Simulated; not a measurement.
## Gd: 7 runs along one coordinate

System: Gd (P6₃/mmc, 2 atoms in the cell).
Method: Kohn-Sham DFT of a periodic cell, PBEsol, built-in PAW, spin-polarised.

The 7 runs differ only in the geometry, by an even scaling of the cell at fixed fractional positions. The structure derives from an entry of the Crystallography Open Database.

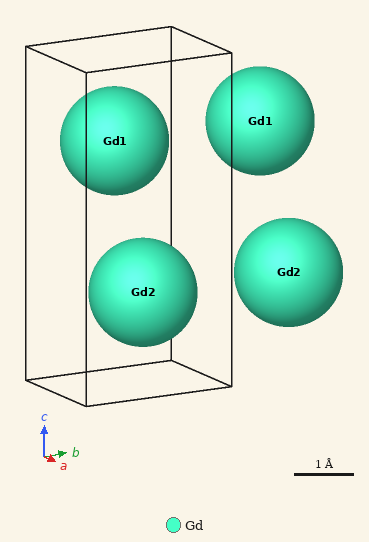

Figure 1. The structure of run 4 (spheres-only view of the cell of the calculation, repeated 1 × 2 × 1, seen slightly off an axis; atoms are numbered from 1 in the order of the input).

### Input of run 4
```yaml
crystal:
  lattice:
    - [3.636, 0.0, 0.0]
    - [-1.818, 3.1488683682, 0.0]
    - [0.0, 0.0, 5.7826]
  atoms:
    - { symbol: Gd, position: [0.6666666667, 0.3333333333, 0.75], spin: 7.0 }
    - { symbol: Gd, position: [0.3333333333, 0.6666666667, 0.25], spin: 7.0 }
hamiltonian:
  xc: pbesol
  pseudopotentials: { kind: paw }
magnetization:
  spin_polarized: true
kpoints:
  mp_grid: { grid: [8, 8, 5] }
scf:
  occupations: { method: fermi_dirac, width: 0.05 }
output:
  forces: true
  stress: true
  eigenvalues: true
```

Command:
```bash
dft run input.yaml --threads 2 --pin off --max-ram 5632MiB --backend cpu --events-out ev --progress --plain --runs-dir out
```

Lattice vectors (Å) and fractional positions of run 4:
```
   3.636000    0.000000    0.000000
  -1.818000    3.148868    0.000000
   0.000000    0.000000    5.782600
Gd  0.666667  0.333333  0.750000
Gd  0.333333  0.666667  0.250000
```

Run 2 differs from it as follows:
```diff
-    - [3.636, 0.0, 0.0]
-    - [-1.818, 3.1488683682, 0.0]
-    - [0.0, 0.0, 5.7826]
+    - [3.5868588409, 0.0, 0.0]
+    - [-1.7934294205, 3.1063108761, 0.0]
+    - [0.0, 0.0, 5.7044471764]
```

### Results, with one run withheld

| run | volume per atom (Å³) | free energy per atom, from the lowest run given (meV) | pressure (GPa) |
| --- | --- | --- | --- |
| 1 | 31.117 | 0.00 | 0.34 |
| 2 | 31.779 | ? | ? |
| 3 | 32.441 | 3.31 | −1.11 |
| 4 | 33.103 | 9.23 | −1.75 |
| 5 | 33.765 | 17.70 | −2.34 |
| 6 | 34.427 | 28.50 | −2.88 |
| 7 | 35.090 | 41.44 | −3.37 |

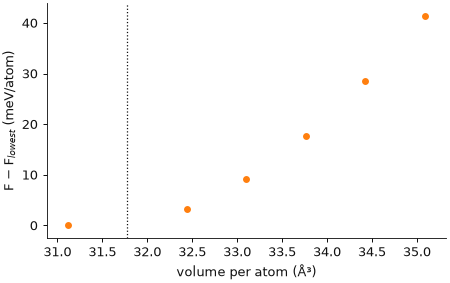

Figure 2. Free energy per atom of the runs given; the dotted line marks run 2.

Estimate the energy of run 2 from the others.

A cubic polynomial in V^(−2/3) (the Birch–Murnaghan form), fitted to the 6 runs given, misses them by at most 0.01 meV per atom. With x = V^(−2/3) − 0.09665 Å⁻², it reads F = 11.272 − 6170.7 x + 8.3388e+05 x² − 3.458e+06 x³ (meV per atom). At run 2 it gives 0.14 meV per atom, and the run itself gives 0.16. The slope of the fit gives a pressure −dF/dV of −0.41 GPa there, and the run prints −0.41 GPa. The fit has its minimum at 31.416 Å³ per atom, where V d²F/dV² gives 36.3 GPa. Cell shape and fractional positions are held, so this is the stiffness under even scaling; the relaxed bulk modulus wasn't computed.

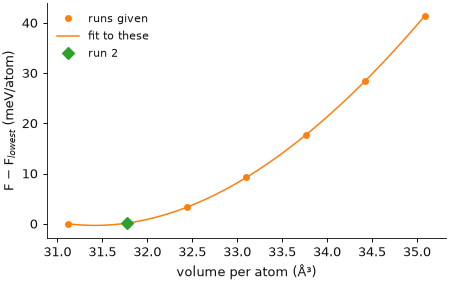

Figure 3. The fit and the withheld run.

### Output, shortened to warnings, some set-up lines, iterations and results (run 2)
```
Basis set: ecut = 420 eV, 1225 PW (Γ), exchange–correlation on 48×48×80 points (8 copies of the dense FFT grid, shifted against one another)
Symmetry: 24 space group operations
k-points: 30 of 320
Initial density: superposition of atomic densities (chi_scale 0.1, normalization cell)
[...]
SCF iter   1: F=—  HF=-18455.457541 eV  |F-HF|=—  |Δ(HF+E_count)|=         —  Δρ=3.02e-2 (↑7.49e-3 ↓3.02e-2)  dr2=4.42e-1  dr2_m=1.84e-1  M=14.373 μB ∫|m|=14.373 μB  β_m=0.30 …
SCF iter   2: F=—  HF=-18455.595459 eV  |F-HF|=—  |Δ(HF+E_count)|=   1.38e-1  Δρ=2.52e-2 (↑7.11e-3 ↓2.52e-2)  dr2=3.04e-1  dr2_m=1.36e-1  M=14.457 μB ∫|m|=14.457 μB  β_m=0.39 …
SCF iter   3: F=—  HF=-18455.850292 eV  |F-HF|=—  |Δ(HF+E_count)|=   2.55e-1  Δρ=1.26e-2 (↑2.89e-3 ↓1.26e-2)  dr2=1.15e-1  dr2_m=2.44e-2  M=14.790 μB ∫|m|=14.790 μB  β_m=0.51 …
SCF iter   4: F=—  HF=-18455.929498 eV  |F-HF|=—  |Δ(HF+E_count)|=   7.92e-2  Δρ=3.24e-3 (↑1.66e-3 ↓3.24e-3)  dr2=5.96e-3  dr2_m=1.72e-3  M=15.041 μB ∫|m|=15.041 μB  β_m=0.75 …
SCF iter   5: F=—  HF=-18455.938667 eV  |F-HF|=—  |Δ(HF+E_count)|=   9.17e-3  Δρ=1.12e-3 (↑7.78e-4 ↓1.12e-3)  dr2=1.09e-3  dr2_m=3.26e-4  M=15.113 μB ∫|m|=15.113 μB  β_m=0.88 …
SCF iter   6: F=—  HF=-18455.939993 eV  |F-HF|=—  |Δ(HF+E_count)|=   1.33e-3  Δρ=1.98e-4 (↑1.98e-4 ↓1.75e-4)  dr2=2.14e-5  dr2_m=1.16e-5  M=15.163 μB ∫|m|=15.163 μB  β_m=0.94 …
SCF iter   7: F=—  HF=-18455.940045 eV  |F-HF|=—  |Δ(HF+E_count)|=   5.20e-5  Δρ=7.68e-5 (↑7.68e-5 ↓7.27e-5)  dr2=2.99e-6  dr2_m=2.32e-6  M=15.173 μB ∫|m|=15.173 μB  β_m=0.97 …
SCF iter   8: F=—  HF=-18455.940059 eV  |F-HF|=—  |Δ(HF+E_count)|=   1.45e-5  Δρ=2.46e-5 (↑1.02e-5 ↓2.46e-5)  dr2=6.09e-7  dr2_m=6.37e-8  M=15.180 μB ∫|m|=15.180 μB  β_m=0.98 …
SCF iter   9: F=—  HF=-18455.940060 eV  |F-HF|=—  |Δ(HF+E_count)|=   6.22e-7  Δρ=7.36e-6 (↑4.39e-6 ↓7.36e-6)  dr2=3.99e-8  dr2_m=1.37e-8  M=15.180 μB ∫|m|=15.180 μB  β_m=0.99 …
SCF iter  10: F=-18455.940060 eV  HF=-18455.940060 eV  |F-HF|=1.20e-8  |Δ(HF+E_count)|=   9.05e-8  Δρ=5.42e-6 (↑1.37e-6 ↓5.42e-6)  dr2=1.30e-8  dr2_m=5.33e-9  M=15.180 μB …
SCF 1 converged in 10 iterations: F = -18455.940060 eV  dr2 = 1.30e-8
SCF converged after 10 iterations
Magnetization: 15.1804 μB (25.5902 up, 10.4098 down)
Absolute magnetization: 15.1804 μB (∫|ρ↑−ρ↓|, with the PAW one-centre terms)
Spin contamination: 0.0150 ħ² per cell (⟨S²⟩ above its minimum at these occupations)
Per-site moments (μB) at R_I (Å): [(7.321330517701172, 1.453949756086413), (7.321330517701172, 1.453949756086413)]
Free energy (F): -18455.940060 eV
Harris-Foulkes:  -18455.940060 eV  (|F-HF|=1.20e-8)
Internal energy: -18455.909888 eV  (E = F + TS)
E sigma→0 (E₀):  -18455.924974 eV
Entropy (-TS):   -0.030172 eV (-15.086 meV/atom)
Fermi energy:    12.666901 eV
--- Per-component energies (eV) ---
  E_band       = -45.644147
  E_kinetic    = 806.128325
  E_local      = -4156.101503  (includes V_loc(G=0)·N_el)
  E_nonlocal   = 585.835399
  E_hartree    = 1717.347331
  E_xc         = -462.247263
  E_vxc        = -503.511657  (∫ρ·V_xc dr)
  E_paw        = -12694.576861  (= ΣΔE_a)
  E_vpaw       = -212.698476  (= ΣTr[D̂ρ^β])
  E_aug_tail   = 0.000000  (compensation charges beyond the density's cutoff)
  E_ewald      = -4253.617657
  E_core_change = 1.322342  (= ΣΔE_core)
  E_smearing   = -0.030172  (= −TS)
  E_closure    = -0.000000  (closes the sum)
  Σ components = -18455.940060   (vs F -18455.940060, Δ=0.00e0)
--- Forces (eV/Å), atoms counted from 1 ---
  atom   1  Gd     0.00000000    -0.00000000     0.00000000
  atom   2  Gd    -0.00000000    -0.00000000     0.00000000
  max |Σ_I F_I| component: 1.73e-18 eV/Å
--- Stress (GPa, compression-positive) ---
       -0.523420       0.000000       0.000000
       -0.000000      -0.523420       0.000000
        0.000000       0.000000      -0.185999
  P = ⅓ Tr σ = -0.4109 GPa (-4.109 kbar)
```
